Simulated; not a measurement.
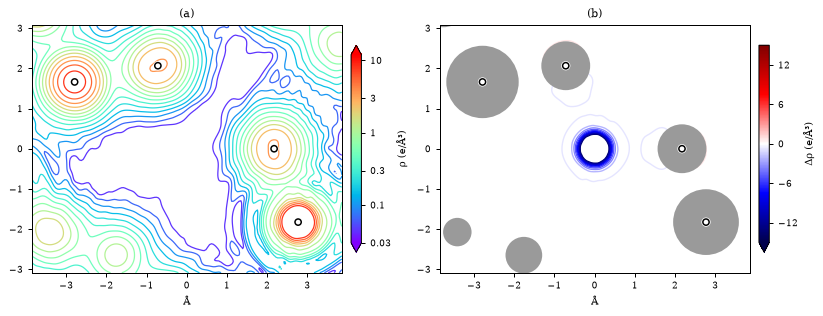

A point defect in InGa2N3, in a 48-site supercell (relaxed): (a) valence pseudo-density and (b) its difference from the perfect crystal, on a plane through the defect site (centre) and two of its neighbours; periodic copies of the defect may show near the edges. Circles mark nuclei; grey discs cover the cores in (b).

Host space group Cmc2_1; k mesh 2×2×2, Gaussian smearing of 0.05 eV; spin-polarised. The host cell comes from a database of computed structures, not from a measurement. Periodic copies of the defect are only 7.9 Å apart, so its states may overlap. The defect started at one place with small seeded moments; other sites and spin states weren't tried.

All numbers below come from an electronic-structure code, DFT PBE, scalar-relativistic, plane waves, PAW.

Q: Which defect is it: a gallium vacancy, interstitial Li or a nitrogen vacancy?

A: A gallium vacancy: the site holds no atom, and the density that its bonds or shells gave is missing. Counted by group (filled d shells left out), the cell holds 3 valence electrons fewer than the perfect one, and a moment of 3.0 μB.

Run times: 100 s (neutral defect) and 8.9 s (perfect supercell), on 8 threads of Arm Neoverse V2 (shared host).
